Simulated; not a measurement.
Cell and atoms:

```xyz
4
Lattice="4.2980 0.0000 0.0000 0.0000 4.2980 0.0000 0.0000 0.0000 5.6335" Properties=species:S:1:pos:R:3 pbc="T T T"
Pb    0.0000    0.0000    0.0000
S     0.0000    0.0000    2.8167
Pb    2.1490    2.1490    2.8167
S     2.1490    2.1490    0.0000
```

**Say what kind of structure these coordinates give.**

Its composition is PbS. It belongs to space group I4/mmm (No. 139) and has a body-centred tetragonal lattice. Atoms per cell: 4 (2 Pb, 2 S). The polyhedra are PbS6 octahedra; they share corners and edges. Around each Pb lie six S in a distorted octahedral arrangement at 2.82 to 3.04 Å. About every S there are six Pb in a distorted octahedral arrangement at 2.82 to 3.04 Å. The bonds build a three-dimensional framework.

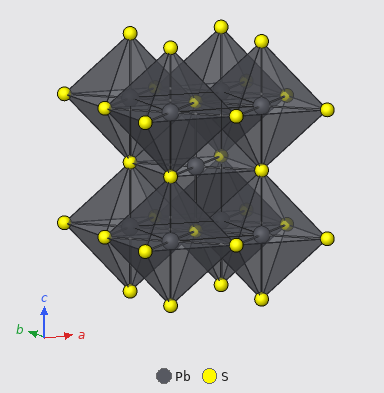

We look at a polyhedral model of the crystal slightly off an axis. The frame is the conventional unit cell; atoms at its boundary are shown with their periodic copies. Some neighbours outside the box are added. Colours: lead dark grey, sulfur yellow.

The cell started as a structure as deposited in the Crystallography Open Database. The cell was then strained or its atoms displaced on purpose. The program was used for an electronic-structure calculation on it.

Cost: the PBE+D3(BJ) single point behind this (2 atoms in its input) took 4.3 s (wall time) on one thread (processor not recorded). The program was a development build.
